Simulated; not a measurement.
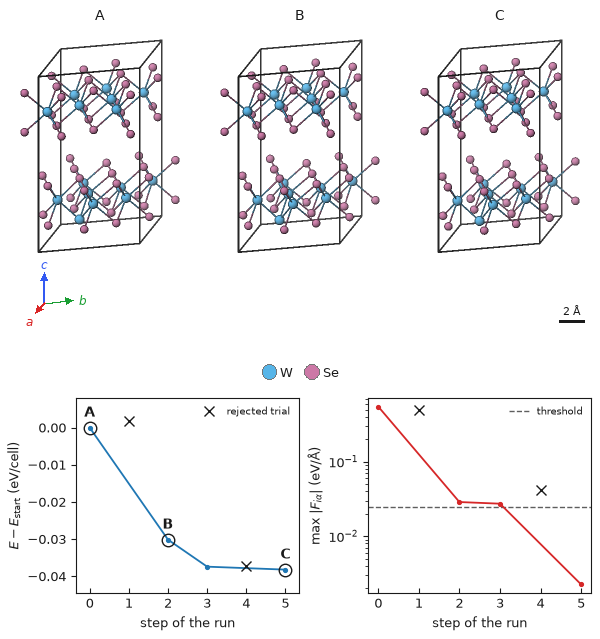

Frames of a relaxation of a defect cell of composition W₅Se₉ (cell charge +1), marked on the history of the run. Style: ball-and-stick. Shown: the cell of the calculation, slightly off an axis.

Case: W on a Se site (f), charge +1, atoms relaxed at the host's cell.

All numbers below come from an electronic-structure code, DFT PBE, scalar-relativistic, plane waves, PAW. (plane-wave cutoff 420 eV; k-point mesh 2 × 2 × 2; occupations gaussian; smearing width 0.01 eV; collinear spin; atoms relaxed in a fixed cell; force threshold 0.025 eV/Å; at most 45 steps)

Q: What happens along the run?

A: A W atom moves most: 0.12 Å along −c. By element the largest moves are W 0.12 Å, Se 0.11 Å. The lattice vectors keep their values. Among the contacts that change: W–W 2.533 → 2.560 Å, Se–W 2.595 → 2.584 Å, Se–W 2.556 → 2.550 Å, Se–W 2.573 → 2.579 Å. After 3 accepted moves (5 points after the start) the energy has fallen by 38.2 meV per cell of the calculation. Largest force component: 0.55 eV/Å at the start, 0.0023 eV/Å at the end. The line search rejected the trial steps at points 1, 4 of the run, counted from 0. From step 0 to 2: a W atom moves most (0.06 Å), energy −30.1 meV per cell of the calculation. From step 2 to 5: a W atom moves most (0.07 Å), energy −8.1 meV per cell of the calculation.

Limits of the set-up: the cell is charged, on a uniform background, and energies carry no finite-size correction.

Time and hardware: the PBE relaxation behind this (42 atoms in its input) took 7.4 min of wall time on 4 threads of virtual AMD Turin (Zen 5), with a peak memory of 6.9 GiB. Command: `dft run input.yaml --threads 4 --pin off --max-ram 10240MiB --backend cpu --events-out ev --progress --plain --runs-dir out`. The machine was shared with other jobs. The program was a development build.
